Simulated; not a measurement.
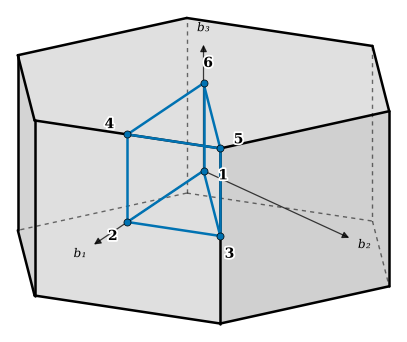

The first Brillouin zone of a primitive hexagonal lattice (hP; extended symbol hP2) is drawn with its special points numbered. Crystal: LuBi, the input geometry of an electronic-structure calculation (not necessarily at equilibrium); the starting structure was generated, so it need not be a known form of this composition. Geometry calculated from the standardised cell; symmetry tolerance 0.002 Å.

a = 4.390 Å, b = 4.390 Å, c = 7.323 Å, α = 90.00°, β = 90.00°, γ = 120.00°.

Labels and path follow the convention of Hinuma et al. (2017), as computed by seekpath; the arrows show the directions of the reciprocal primitive vectors b₁, b₂, b₃, in which coordinates are given.

Q: Give the label and coordinates of each numbered point.

A:
```json
{"no.": "1", "label": "Γ", "coordinates": "(0, 0, 0)"}
{"no.": "2", "label": "M", "coordinates": "(1/2, 0, 0)"}
{"no.": "3", "label": "K", "coordinates": "(1/3, 1/3, 0)"}
{"no.": "4", "label": "L", "coordinates": "(1/2, 0, 1/2)"}
{"no.": "5", "label": "H", "coordinates": "(1/3, 1/3, 1/2)"}
{"no.": "6", "label": "A", "coordinates": "(0, 0, 1/2)"}
```

Time and hardware: the HSE06 single point behind this (4 atoms in its input) took 67 s of wall time on 4 threads (processor not recorded). Command: `dft run input.yaml --threads 4 --pin off --max-ram 3686MiB --backend cpu --events-out ev --progress --plain --runs-dir out`. The program was a development build.
